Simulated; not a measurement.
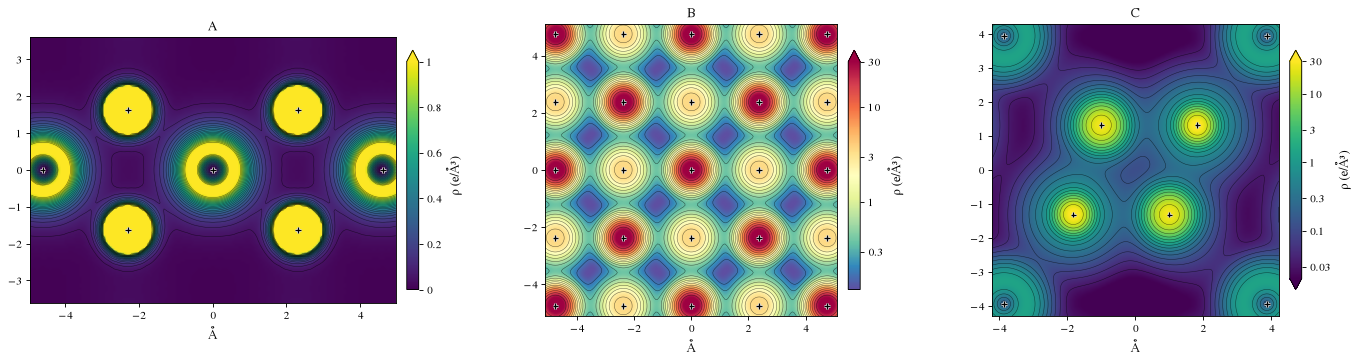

The valence charge density (pseudo) of 3 systems, each on a plane through atoms (crosses mark nuclei in the plane).

Computed with DFT, HSE06, plane waves, PAW.

System 1: BaCd₂As₂, the (110) plane of the standardised cell. Space group C2/m; a structure from a database of computed crystals, not necessarily the ambient phase; started from the database structure prototype, which need not be the ambient phase; changed on purpose from its base cell (uniaxial y strain +0.3%).

```yaml
crystal:
  lattice:
    - [4.54866, 0.00000, 0.00000]
    - [-2.27433, 3.95107, 0.00000]
    - [0.00000, 0.00000, 7.73378]
  atoms:
    - { symbol: Ba, position: [0.00000, 0.00000, 0.00000] }
    - { symbol: Cd, position: [0.66635, 0.33271, 0.37073] }
    - { symbol: Cd, position: [0.33365, 0.66729, 0.62927] }
    - { symbol: As, position: [0.66676, 0.33351, 0.73577] }
    - { symbol: As, position: [0.33324, 0.66649, 0.26423] }
```

System 2: LuN, the (001) plane of the conventional cell. Space group Fm-3m; started from the rocksalt prototype, which need not be the ambient phase.

```
Lu N
1.0
     4.75835    0.00000    0.00000
     0.00000    4.75835    0.00000
     0.00000    0.00000    4.75835
Lu N
4 4
Direct
  0.00000 0.00000 0.00000
  0.50000 0.50000 0.00000
  0.50000 0.00000 0.50000
  0.00000 0.50000 0.50000
  0.50000 0.00000 0.00000
  0.00000 0.50000 0.00000
  0.00000 0.00000 0.50000
  0.50000 0.50000 0.50000
```

System 3: Na₂S, the (100) plane of the conventional cell. Space group Immm; started from the antifluorite prototype, which need not be the ambient phase; changed on purpose from its base cell (shear xy strain -0.5%).

```
S Na
1.0
     3.24729    3.24729    0.00000
    -3.26357    3.26357    0.00000
     0.00000    0.00000    6.51086
S Na
2 4
Direct
  0.00000 0.00000 0.00000
  0.50000 0.50000 0.50000
  0.50000 0.00000 0.25032
  0.00000 0.50000 0.75032
  0.00000 0.50000 0.24968
  0.50000 0.00000 0.74968
```

> Match each panel to its system.

Panel A is system 3, Na₂S: the plane holds S and Na. Na–S (2.82 Å): the density is about 0.17 e/Å³ at the midpoint. Panel B is system 2, LuN: the plane holds Lu and N. Lu–N (2.38 Å): the density is about 0.39 e/Å³ at the midpoint. Panel C is system 1, BaCd₂As₂: the plane holds Ba, Cd and As. Cd–As (2.76 Å): ρ at the midpoint is about 0.31 e/Å³.

Wall-clock times: HSE06 relaxation (2 atoms), 2 min on 2 threads; HSE06 single point (2 runs, 3 to 5 atoms), 40 s to 4.5 min each on 4 threads. They ran on Arm Neoverse N1 or Arm Neoverse V1. Launch command of the longest: `dft run input.yaml --threads 4 --pin off --max-ram 4608MiB --backend cpu --events-out ev --progress --plain --runs-dir out`. Each time covers all that its run computed. The hosts were shared with other jobs. The program was a development build.
